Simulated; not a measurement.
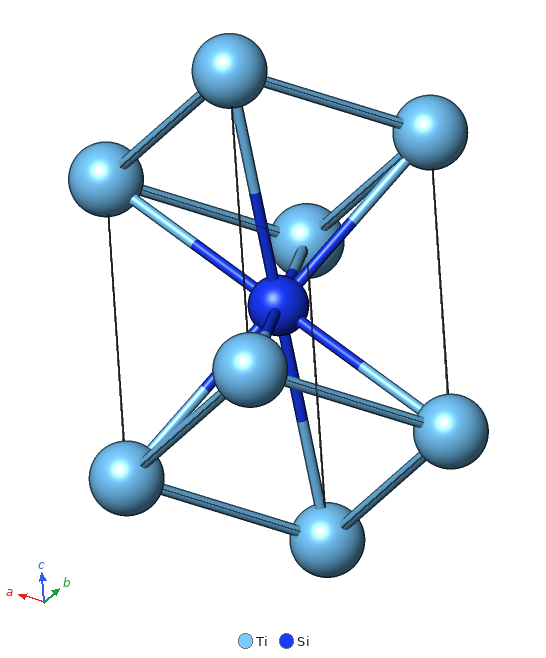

This ball-and-stick model is shown from a general direction. Lines trace the edges of the conventional unit cell.

It has the composition TiSi. Space group P-1 (No. 2), lattice primitive triclinic. Content of the cell: 1 Ti, 1 Si (Z = 1). By contacts within bonding range, the coordination numbers are Ti 12 and Si 8.

The structure comes from a structure listed in the Materials Project. The cell was then strained or its atoms displaced on purpose. The atoms were relaxed in a fixed cell with DFT r2SCAN, scalar-relativistic, plane waves, PAW.

At this level of theory the cell isn't at rest (compressed, at 10 GPa), so its distances can differ from those at equilibrium, the more so the softer the solid.

Time and hardware: the r2SCAN relaxation behind this (2 atoms in its input) took 3.2 min of wall time on one thread of Intel Xeon Platinum 8375C (Ice Lake), with a peak memory of 0.8 GiB. The host was shared, and the program was a development build.
